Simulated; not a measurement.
Start from this file.

```
Co Si
1.0
     5.01098    0.00000    0.00000
     0.00000    5.01098    0.00000
     0.00000    0.00000    5.01098
Co Si
4 8
Direct
  0.00000 0.00000 0.00000
  0.00000 0.50000 0.50000
  0.50000 0.00000 0.50000
  0.50000 0.50000 0.00000
  0.25000 0.75000 0.75000
  0.25000 0.25000 0.75000
  0.25000 0.25000 0.25000
  0.25000 0.75000 0.25000
  0.75000 0.75000 0.25000
  0.75000 0.25000 0.25000
  0.75000 0.25000 0.75000
  0.75000 0.75000 0.75000
```

**Summarise the structure in words.**

Formula: CoSi$_{2}$. Space group Fm-3m (No. 225), lattice face-centred cubic. Among the common structure types it is fluorite (CaF₂ type). Atoms per cell: 12 (4 Co, 8 Si). The polyhedra are CoSi8 cubes; they share edges. The coordination shell of Co holds eight Si in a cubic arrangement at 2.17 Å. Si is coordinated by six Si and four Co (2.51 Å to Si, 2.17 Å to Co). The bonds build a three-dimensional framework.

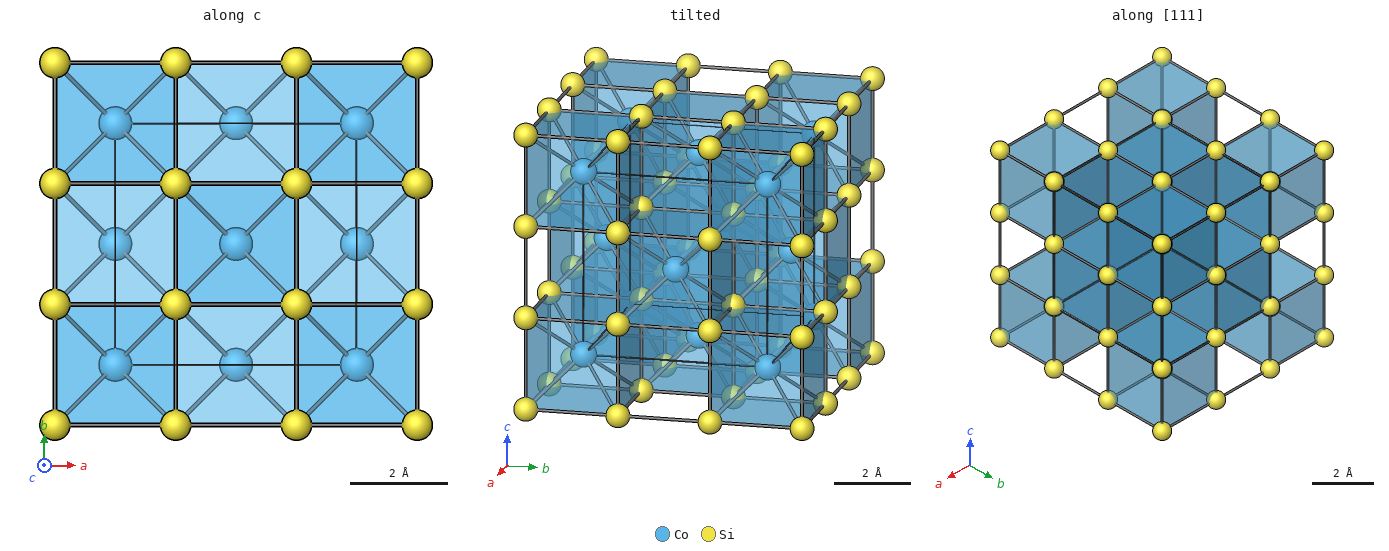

A polyhedral rendering, viewed along the c axis, slightly off an axis and along [111]. The edges of the conventional unit cell are marked. Some atoms of the next cells are drawn as well. Colours: cobalt blue, silicon yellow.

Its origin is a structure as deposited in the Crystallography Open Database. It was relaxed with DFT PBEsol, scalar-relativistic, plane waves, PAW under a constraint or pressure on the cell, so some stress remains.

At this level of theory the cell isn't at rest (compressed, at 50 GPa), so its distances can differ from those at equilibrium, the more so the softer the solid.

Cost: the run behind this (3 atoms in its input) took 12 s of wall time on one thread of virtual AMD Turin (Zen 5), with a peak memory of 0.41 GiB. Launch command: `dft run input.yaml --threads 1 --pin off --max-ram 2560MiB --backend cpu --events-out ev --progress --plain --runs-dir out`. The host was shared, and the program was a development build.
